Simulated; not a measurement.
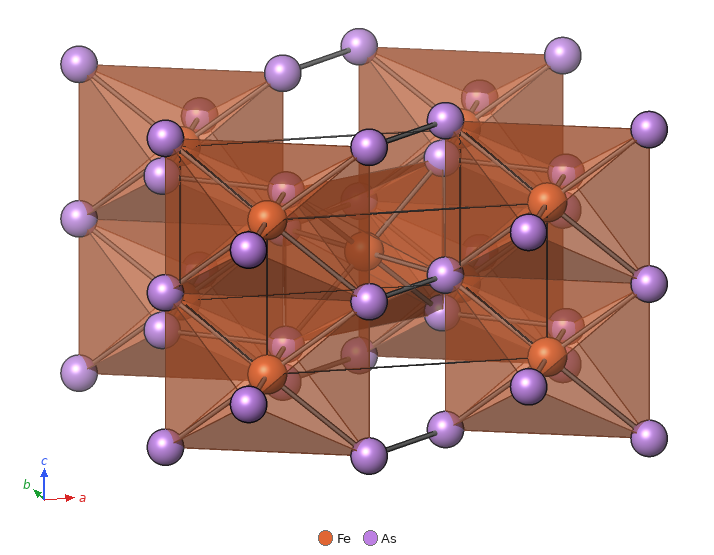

The figure gives a polyhedral picture of the atoms, viewed slightly off an axis. Lines trace the edges of the conventional unit cell. Some neighbours outside the box are added.

FeAs2, space group Pnnm (No. 58), a = 5.250 Å, b = 5.967 Å, c = 2.872 Å, α = 90.00°, β = 90.00°, γ = 90.00°. Provenance: a structure listed in the Materials Project. Earlier steps of the study may have refined or changed the cell and positions. It went into a calculation with the program.

This one geometry was computed with an electronic-structure code (DFT, plane waves, PAW) at six levels of theory: r2SCAN, Hartree-Fock, PBE with spin-orbit coupling, PBE0, LDA and dielectric-dependent PBE0 (fraction 1/eps_inf of PBE). It was relaxed beforehand with r2SCAN.

Question: Which level gives the highest pressure at this volume, and what does that say about its equilibrium volume?

Answer: Highest: Hartree-Fock (13.0 GPa), which points to the largest equilibrium volume. Lowest, with the smallest volume: LDA (-6.8 GPa). Levels within 0.5 GPa of each other can't be told apart.

Question: How does the band gap change with the level of theory?

Answer: LDA: a gap of 0.22 eV, indirect; PBE with spin-orbit coupling: a gap of 0.25 eV, indirect; dielectric-dependent PBE0 (fraction 1/eps_inf of PBE): a gap of 0.47 eV, indirect; r2SCAN: a gap of 0.51 eV, indirect; PBE0: a gap of 2.02 eV, indirect; Hartree-Fock: a gap of 5.99 eV, indirect.

Question: Collect the results in a table.

Answer:
| level | cutoff (eV) | k-mesh of the run's cell | gap (eV) | pressure (GPa) |
| --- | --- | --- | --- | --- |
| r2SCAN | 500 | 6×4×8 | 0.51 | 0.0 |
| Hartree-Fock | 420 | 4×4×6 | 5.99 | 13.0 |
| PBE with spin-orbit coupling | 420 | 6×4×8 | 0.25 | 3.0 |
| PBE0 | 420 | 4×4×6 | 2.02 | -3.0 |
| LDA | 420 | 6×4×8 | 0.22 | -6.8 |
| dielectric-dependent PBE0 (fraction 1/eps_inf of PBE) | 420 | 4×4×6 | 0.47 | 1.9 |

Gaps are taken on the k-mesh or band path of each run.

Time and hardware: 6 timed runs behind this (inputs of 6 atoms) took 6.3 s to 5 min of wall time each (median 2.3 min), on 4 threads of Arm Neoverse V1. For example: LDA single point, 6.3 s; r2SCAN single point, 15 s; PBE0 single point, 3.6 min. Launch command: `dft run input.yaml --threads 4 --pin off --max-ram 5529MiB --backend cpu --events-out ev --progress --plain --runs-dir out`. This isn't a like-for-like benchmark. The hosts were shared, so the times are rough. The program was a development build.
